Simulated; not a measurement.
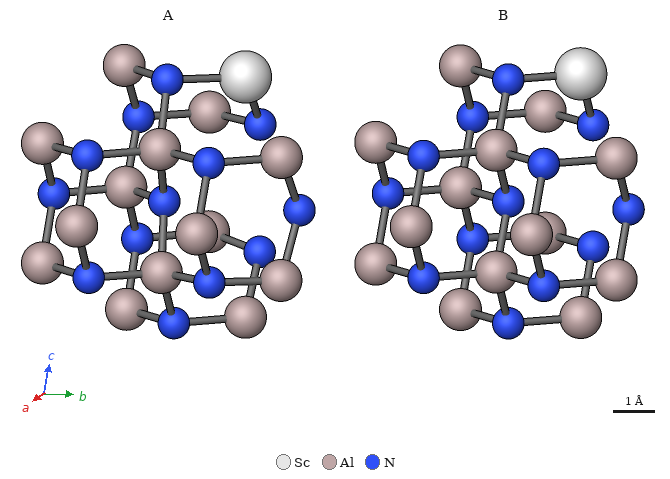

Two geometries of a defect cell of composition ScAl$_{14}$N$_{16}$, drawn at one scale. One is the start of a relaxation, the other its converged end. A ball-and-stick model of the atoms within 4.2 Å of the atom that moves most (axes of the conventional cell (2 times the calculation's cell) (origin shifted)), seen slightly off an axis. Lengths and directions refer to the drawn axes.

Level of theory: DFT PBE, scalar-relativistic, plane waves, PAW. Set-up: plane-wave cutoff 420 eV; k-point mesh 2 × 2 × 2; occupations gaussian; smearing width 0.02 eV; mesh shifted by (0.5, 0.5, 0.5); collinear spin; atoms relaxed in a fixed cell; force threshold 0.02 eV/Å; at most 60 steps.

Which geometry has the lower energy?

Structure A is the relaxed one. Case: Sc after trading places with the vacancy, charge +0, atoms relaxed. Over 5 geometry steps the energy falls by 1.554 eV per cell of the calculation. The largest force component goes from 2.7 to 0.0037 eV/Å. The largest moves, 0.24 Å, are those of N atoms. By element the largest moves are N 0.24 Å, Sc 0.08 Å, Al 0.06 Å. The lattice vectors keep their values. Among the contacts that change: N–Sc 1.907 → 2.072 Å, N–Sc 1.907 → 2.046 Å, N–Sc 1.907 → 2.014 Å, Al–N 1.907 → 1.847 Å. Among the angles between lasting bonds that change: N–Al–N 109.5° → 101.8°, Al–N–Al 109.5° → 116.4°, N–Al–N 109.5° → 102.7°.

Limits of the set-up: the periodic images lie only 7.6 Å apart, so the values are limited by the cell's size.

Run time: a run of the PBE relaxation behind this (31 atoms in its input) took 1.8 min of wall time on 4 threads of Arm Neoverse N1, with a peak memory of 1 GiB. Command: `dft run input.yaml --threads 4 --pin off --max-ram 8192MiB --backend cpu --events-out ev --progress --plain --runs-dir out`. The host was shared, so the time is rough. The program was a development build.
